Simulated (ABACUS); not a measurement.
## YN: 7 runs along one coordinate

System: YN (2 atoms in the cell).
Method: Kohn-Sham DFT of a periodic cell, PBEsol, PseudoDojo NC SR 0.4.1 PBEsol standard, no spin polarisation (ABACUS 3.10.1).

The 7 runs differ only in the geometry, by an even scaling of the cell at fixed fractional positions. The structure derives from an entry of the Crystallography Open Database.

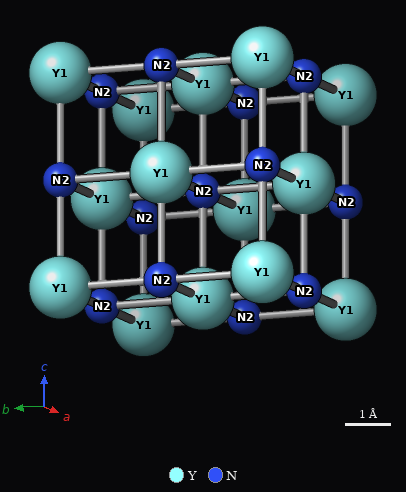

Figure 1. The structure of run 4 (ball-and-stick view of the cell 4 times as large as that of the calculation, set on its symmetry axes, seen at an oblique angle; atoms are numbered from 1 in the order of the input). An atom can appear more than once, as a periodic image.

## The input of run 4
```
INPUT_PARAMETERS
suffix              YN
calculation         scf
basis_type          pw
pseudo_dir          ./
symmetry            1
dft_functional      pbesol
ecutwfc             84
pseudo_rcut         7
nspin               1
nbands              12
ks_solver           dav
smearing_method     fd
smearing_sigma      0.00367493
scf_thr             1e-08
scf_nmax            100
mixing_type         broyden
mixing_beta         0.7
cal_force           1
cal_stress          1
kpar                4
```

## File STRU of run 4
```
ATOMIC_SPECIES
Y 88.9058 Y.upf
N 14.0070 N.upf

LATTICE_CONSTANT
1.8897261246

LATTICE_VECTORS
0.0000000000 2.4385000000 2.4385000000
2.4385000000 0.0000000000 2.4385000000
2.4385000000 2.4385000000 0.0000000000

ATOMIC_POSITIONS
Direct

Y
0.0
1
0.0000000000 0.0000000000 0.0000000000 1 1 1

N
0.0
1
0.5000000000 0.5000000000 0.5000000000 1 1 1
```

## File KPT of run 4
```
K_POINTS
0
Gamma
9 9 9 0 0 0
```

Command:
```bash
OMP_NUM_THREADS=1 mpirun -np 4 abacus > log
```

Run 5 differs from it as follows:
```diff
-0.0000000000 2.4385000000 2.4385000000
-2.4385000000 0.0000000000 2.4385000000
-2.4385000000 2.4385000000 0.0000000000
+0.0000000000 2.4546494773 2.4546494773
+2.4546494773 0.0000000000 2.4546494773
+2.4546494773 2.4546494773 0.0000000000
```

## Results, with one run withheld

| run | volume per atom (Å³) | free energy per atom, from the lowest run given (meV) | pressure (GPa) |
| --- | --- | --- | --- |
| 1 | 13.630 | 18.70 | 9.31 |
| 2 | 13.920 | 5.72 | 5.09 |
| 3 | 14.210 | 0.00 | 1.28 |
| 4 | 14.500 | 0.82 | −2.14 |
| 5 | 14.790 | ? | ? |
| 6 | 15.080 | 19.50 | −7.99 |
| 7 | 15.370 | 36.24 | −10.48 |

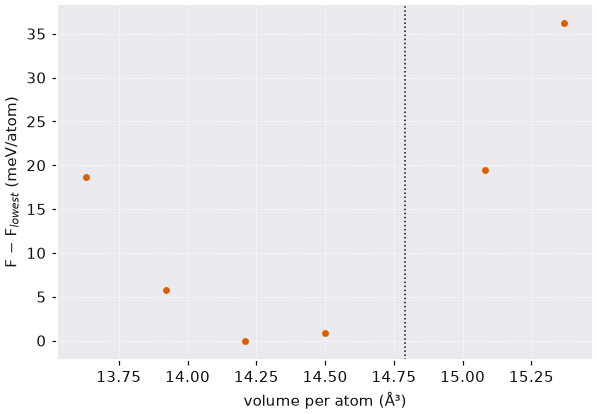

Figure 2. Free energy per atom of the runs given; the dotted line marks run 5.

Estimate the energy of run 5 from the others.

A cubic polynomial in V^(−2/3) (the Birch–Murnaghan form), fitted to the 6 runs given, misses them by under 0.01 meV per atom. With x = V^(−2/3) − 0.16871 Å⁻², it reads F = 0.067294 − 1079.7 x + 5.9733e+05 x² + 4.1115e+05 x³ (meV per atom). At run 5 it gives 7.52 meV per atom, and the run itself gives 7.51. The slope of the fit gives a pressure −dF/dV of −5.21 GPa there, and the run prints −5.22 GPa. The fit has its minimum at 14.316 Å³ per atom, where V d²F/dV² gives 171 GPa: the bulk modulus at this level, since symmetry fixes the shape and the positions.

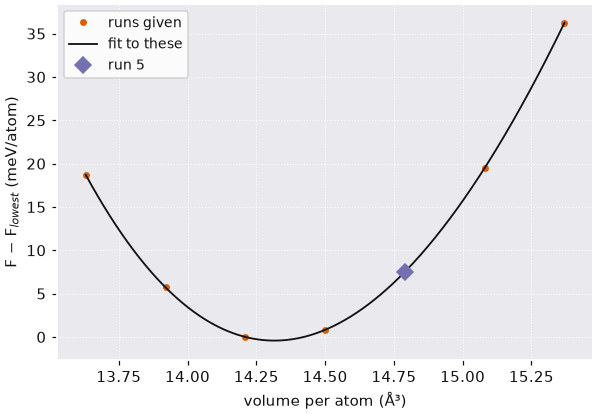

Figure 3. The fit and the withheld run.

## Some lines of the output (run 5)
```
[...]
 E_Fermi        0.9090335443         12.3680358758
 E_Fermi        1.0042264521         13.6632018304
 E_Fermi        0.8864072004         12.0601886736
 E_Fermi        0.8840684836         12.0283687991
 E_Fermi        0.8838245450         12.0250498436
 E_Fermi        0.8840318146         12.0278698923
 E_Fermi        0.8839501281         12.0267584903
 E_Fermi        0.8839990678         12.0274243490
 E_KS(sigma->0) -102.5070438040      -1394.6798808703
 E_Fermi        0.8840059556         12.0275180620
 final etot is -1394.6801579 eV
 EFERMI = 12.027518062 eV
 TOTAL-PRESSURE: -52.199203 KBAR
 !FINAL_ETOT_IS -1394.6801579407269855 eV
```

Timing: 7 timed runs behind this (PBEsol equation of state; inputs of 2 atoms) took 6 to 11 s of wall time each (median 7.9 s), on 4 MPI ranks of Intel Xeon Platinum 8488C (Sapphire Rapids). The hosts were shared with other jobs.
